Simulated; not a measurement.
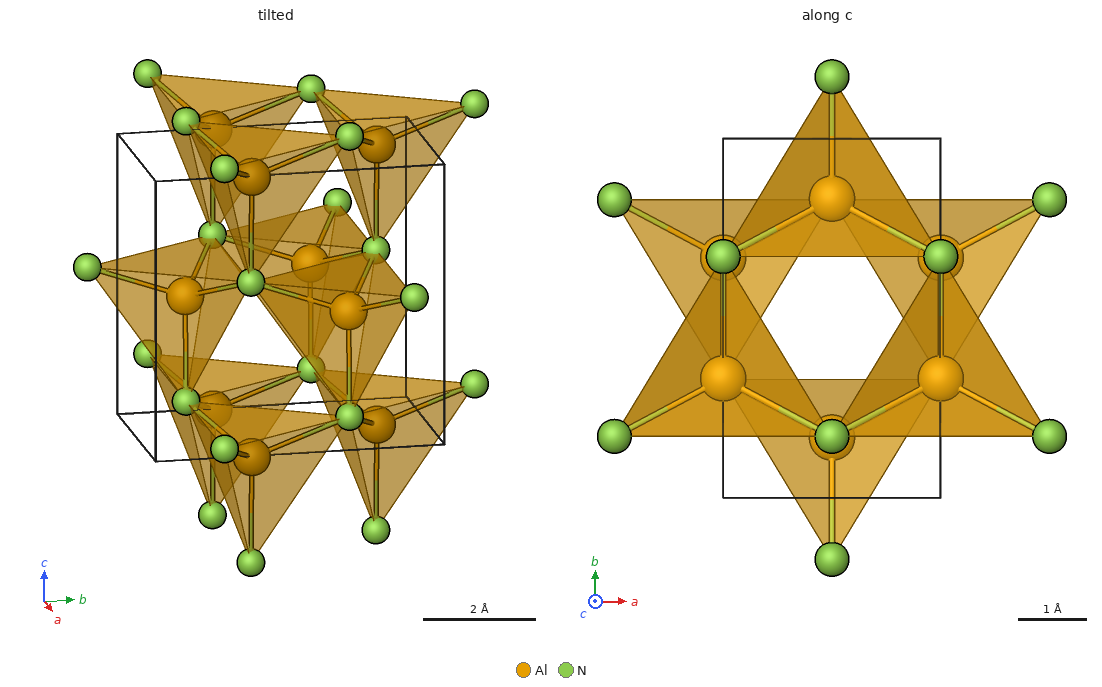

The crystal in a polyhedral representation, seen slightly off an axis and along the c axis. The conventional unit cell is outlined; an atom on or near a face, edge or corner is repeated at each equivalent position. A few atoms beyond the faces are included.

AlN, space group Cmc2_1 (No. 36), a = 3.22 Å, b = 5.32 Å, c = 5.24 Å, α = 90.00°, β = 90.00°, γ = 90.00°.

All computed values are from the program, DFT PBE, scalar-relativistic, plane waves, PAW. Settings: a cutoff energy of 420 eV, k-points about 0.29 Å⁻¹ apart, Gaussian smearing of 0.02 eV, no spin polarisation.

Question: Classify it as metallic or gapped, with the value.

Answer: An insulator at this level, with a gap of 3.46 eV on the k-mesh (the true edges may lie between mesh points, so the gap can be somewhat smaller).

Starting structure: a structure based on an entry of the Crystallography Open Database. It was relaxed with DFT PBE, scalar-relativistic, plane waves, PAW under a constraint or pressure on the cell, so some stress remains.

At this level of theory the cell isn't at rest (stretched, at -9 GPa), so its distances can differ from those at equilibrium, the more so the softer the solid.

The PBE cell relaxation behind this (4 atoms in its input) needed 12 s (wall time) on 4 threads of Intel Xeon at 2.7 GHz, with a peak memory of 0.45 GiB. Launch command: `dft run input.yaml --threads 4 --pin off --max-ram 10240MiB --backend cpu --events-out ev --progress --plain --runs-dir out`. The host was shared with other jobs. The program was a development build.
